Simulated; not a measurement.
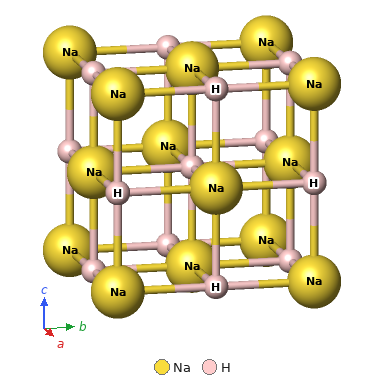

System: NaH, space group Fm-3m (No. 225). The picture shows the conventional cell.

The given structure:
```cif
data_structure
_symmetry_space_group_name_H-M 'P 1'
_symmetry_Int_Tables_number 1
_cell_length_a 3.4507
_cell_length_b 3.4507
_cell_length_c 3.4507
_cell_angle_alpha 60.000
_cell_angle_beta 60.000
_cell_angle_gamma 60.000
_cell_volume 29.05
loop_
_atom_site_label
_atom_site_type_symbol
_atom_site_fract_x
_atom_site_fract_y
_atom_site_fract_z
_atom_site_occupancy
Na1 Na 0.00000 0.00000 0.00000 1
H1 H 0.50000 0.50000 0.50000 1
```

One of the inputs:
```
crystal:
  lattice:
    - [0.0, 2.44, 2.44]
    - [2.44, 0.0, 2.44]
    - [2.44, 2.44, 0.0]
  atoms:
    - { symbol: Na, position: [0.0, 0.0, 0.0] }
    - { symbol: H, position: [0.5, 0.5, 0.5] }
kpoints:
  mp_grid: { grid: [9, 9, 9] }
  band_path:
    path:
      - [0.0, 0.0, 0.0]
      - [0.5, 0.0, 0.5]
      - [0.625, 0.25, 0.625]
      - [0.375, 0.375, 0.75]
      - [0.0, 0.0, 0.0]
      - [0.5, 0.5, 0.5]
      - [0.5, 0.25, 0.75]
      - [0.5, 0.0, 0.5]
    npoints: 14
scf:
  occupations: { method: fermi_dirac, width: 0.03 }
hamiltonian:
  xc: pbesol
  pseudopotentials: { kind: paw }
output:
  forces: true
  stress: true
  eigenvalues: true
  efg: { contact_densities: true }
  populations: true
  bader: true
  dos: { projected: true, de: 0.2, e_range: [-14, 8] }
  write_density: true
  write_potential: true
  elf: true
  volumetric_format: npy
```

Run as:
```bash
dft run input.yaml --threads 1 --pin off --max-ram 3072MiB --backend cpu --events-out ev --progress --plain --runs-dir out
```

How it was computed, with an electronic-structure code: periodic Kohn-Sham DFT of a crystal at fixed atoms, scaled to the stated factor times the given cell; pressure positive in compression. Level: PBEsol.

method frozen-core PAW; relativity scalar; k mesh 9×9×9; occupations Fermi–Dirac; smearing width 0.03 eV; wave cutoff 420 eV; PAW set soft_2.

V(given) is 14.53 Å³/atom.

Predict the pressure against V/V(given). The V/V(given) takes the values 0.94, 0.96, 0.98, 0.99, 1.00, 1.01, 1.02, 1.04, 1.06.

The pressure falls from 0.173 GPa at V/V(given) 0.94 to −2.196 GPa at 1.06, and changes sign near 0.95. The volume at zero pressure from a fit of the pressures is 13.8 Å³/atom. The bulk modulus from that fit is 24 GPa.

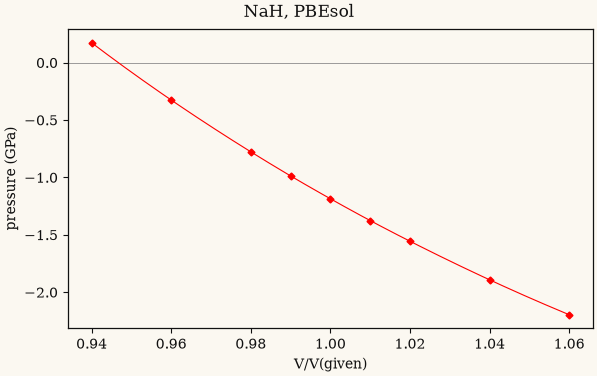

Keep in mind: PAW files made with PBE.

Time and hardware: 9 timed runs behind this (inputs of 2 atoms) took 1.3 to 9.5 s of wall time each (median 1.4 s), on one thread of Arm Neoverse V1. The hosts were shared, so the times are rough. The program was a development build.
